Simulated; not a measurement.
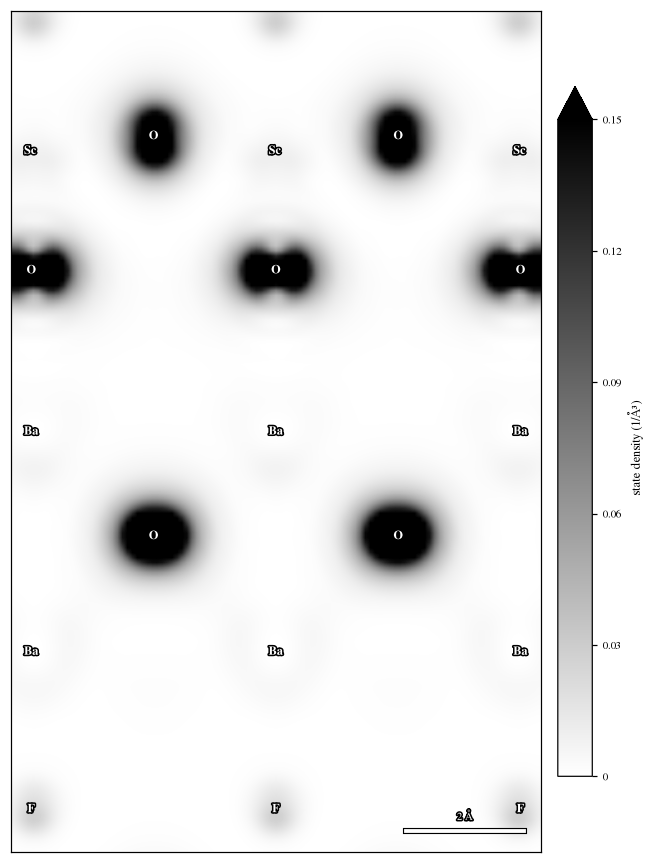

Figure. Ba₂ScO₃F. Density of the Kohn–Sham states from −0.6 to 0.0 eV about the valence-band maximum (the top of the valence band), scaled to one electron a cell: a map on the (010) plane of the conventional cell.

Space group I4mm. The cell comes from a database of computed structures, not from a measurement.

The calculation used DFT PBE, scalar-relativistic, plane waves, PAW.

Core electrons are frozen (PAW), so the fields are smoothed inside the atomic spheres.

Question: Which atoms and orbitals make up these states?

Answer: Projected on a minimal set of atomic orbitals (Löwdin), they are O 2p (95 %).
- In space (atomic cells sized by Bader volumes) the density divides as O about 90 %, Ba about 10 %, Sc little and F little.
- It nearly vanishes midway along the shortest F–Sc contact.
- Little of the density lies between the atoms' surroundings.

Time and hardware: of two timed runs behind this (inputs of 7 atoms), the shorter took 16 s of wall time and the longer 48 s, on 2 threads of Arm Neoverse N1. The hosts were shared with other jobs. The program was a development build.
